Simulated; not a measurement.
System: Ti, space group Fm-3m (No. 225).

Structure:
```
CELL_PARAMETERS angstrom
0.00000 -2.02792 -2.02792
-2.02792 0.00000 -2.02792
2.02792 2.02792 -4.05584
ATOMIC_POSITIONS crystal
Ti 0.50000 0.50000 0.50000
Ti 0.00000 0.00000 0.00000
```

Displacement pattern for amplitude 1 (x, y, z for each atom, in the order of the cell):
```csv
atom,x,y,z
Ti1,-0.58,-0.58,0.58
Ti2,0.58,0.58,-0.58
```

Calculation: a normal mode of the cell frozen into a crystal at growing amplitude, by plane-wave density functional theory with PAW datasets, free energies less that of the undisturbed cell, pressure positive in compression; scalar-relativistic. Level: PBEsol, no spin polarisation.

wave cutoff 420 eV; k mesh 24×24×24; occupations Gaussian; smearing width 0.15 eV; k shift (0, 0, 0) (mesh steps); start relaxed.

The points at mode amplitude −0.225, −0.075, 0.15 and 0.3 follow from computed ones by symmetry.

Predict the energy change, force along the mode and pressure against mode amplitude. The mode amplitude takes the values −0.3000, −0.2250, −0.1500, −0.0750, 0.0000, 0.0375, 0.0750, 0.1125, 0.1500, 0.1875, 0.2250, 0.2625, 0.3000 Å.

The energy rises on both sides of the starting structure, which is therefore a minimum along this path. The energy change is 1119.0 meV/cell at mode amplitude −0.3000 Å and 1119.0 meV/cell at 0.3000 Å; the lowest computed point is at mode amplitude 0.0000 Å (0.0 meV/cell), and no other minimum shows. The force along the mode falls from 9.5 eV/Å at mode amplitude −0.3000 Å to −9.5 eV/Å at 0.3000 Å, and changes sign near 0.000 Å. The pressure goes from 16.6 GPa at mode amplitude −0.3000 Å to 16.6 GPa at 0.3000 Å, not monotonically, with a low of 0.1 GPa at 0.0000 Å.

| mode amplitude, largest move (Å) | energy change (meV/cell) | force along the mode (eV/Å) | pressure (GPa) |
| --- | --- | --- | --- |
| −0.3000 | 1119.0 | 9.5 | 16.6 |
| −0.2250 | 537.7 | 6.0 | 9.6 |
| −0.1500 | 197.5 | 3.2 | 4.4 |
| −0.0750 | 39.3 | 1.2 | 1.2 |
| 0.0000 | 0.0 | 0.0 | 0.1 |
| 0.0375 | 8.6 | −0.5 | 0.3 |
| 0.0750 | 39.3 | −1.2 | 1.2 |
| 0.1125 | 99.9 | −2.1 | 2.5 |
| 0.1500 | 197.5 | −3.2 | 4.4 |
| 0.1875 | 340.5 | −4.5 | 6.7 |
| 0.2250 | 537.7 | −6.0 | 9.6 |
| 0.2625 | 796.0 | −7.7 | 12.9 |
| 0.3000 | 1119.0 | −9.5 | 16.6 |

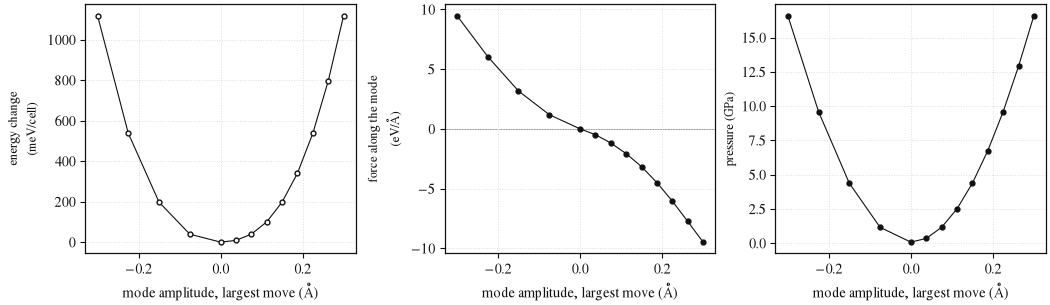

Run times: 9 of the runs behind this (PBEsol single point; inputs of 2 atoms) took 5.3 to 7.4 s of wall time each (median 6.1 s), on 2 threads of AMD EPYC 9R45 (Zen 5). Launch command: `dft run input.yaml --threads 2 --pin off --max-ram 5120MiB --backend cpu --events-out ev --progress --plain --runs-dir out`. The hosts were shared, so the times are rough. The program was a development build.
